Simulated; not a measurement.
The coordinates of a crystal:

Space group R3m:H (No. 160). a = 5.844 Å, b = 5.844 Å, c = 7.172 Å, α = 90.00°, β = 90.00°, γ = 120.00°
```json
{"atom": "Ba", "site": "3a", "symmetry": "3m", "x": "0.3333", "y": "0.6667", "z": "0.6721"}
{"atom": "Ti", "site": "3a", "symmetry": "3m", "x": "0.3333", "y": "0.6667", "z": "0.1862"}
{"atom": "O", "site": "9b", "symmetry": ".m", "x": "0.1721", "y": "0.8279", "z": "0.3154"}
```

### Summarise the structure in words.

Its composition is BaTiO3. The structure has R3m (No. 160) symmetry and a rhombohedral (trigonal R) lattice. Atoms per cell: 15 (3 Ba, 3 Ti, 9 O). The polyhedra are TiO6 octahedra; they share corners. Ba bonds to twelve O at 2.82 to 3.03 Å. The coordination shell of Ti holds six O in a distorted octahedral arrangement at 1.88 to 2.28 Å. O is coordinated by four Ba and two Ti in a distorted octahedral arrangement (2.82 to 3.03 Å to Ba, 1.88 to 2.28 Å to Ti). The bonds build a three-dimensional framework.

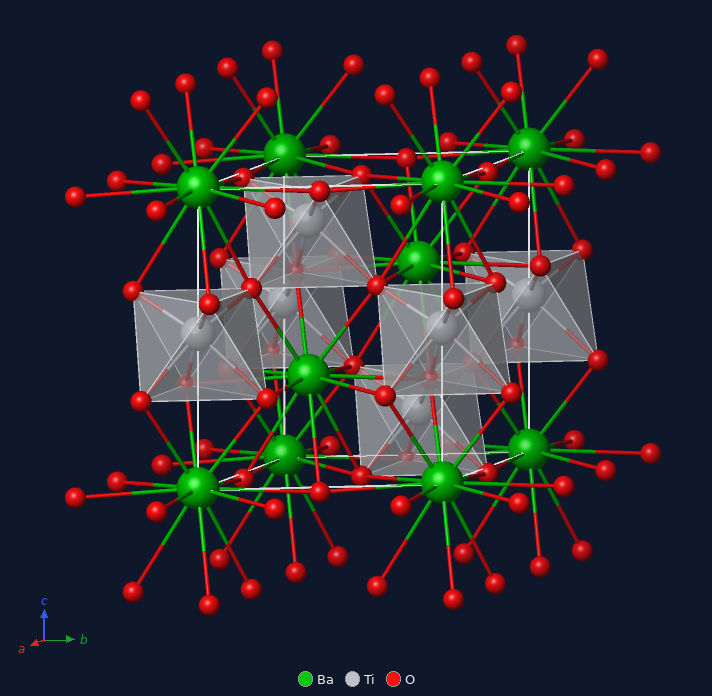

Polyhedral representation of a periodic structure, projected slightly off an axis. The edges of the conventional unit cell are marked. Some atoms of the next cells are drawn as well. Colours: barium green, titanium light grey, oxygen red.

The structure was taken from a structure listed in the Materials Project. Later steps of the study changed the cell or its atoms. The atoms were relaxed in a fixed cell with DFT r2SCAN+U, scalar-relativistic, plane waves, PAW.

At this level of theory the cell isn't at rest (stretched, at -8 GPa), so its distances can differ from those at equilibrium, the more so the softer the solid.

Cost: the r2SCAN+U relaxation behind this (5 atoms in its input) took 90 s on one thread of Arm Neoverse V2, with a peak memory of 0.54 GiB. The command was `dft run input.yaml --threads 1 --pin off --max-ram 2560MiB --backend cpu --events-out ev --progress --plain --runs-dir out`. The host was shared, and the program was a development build.
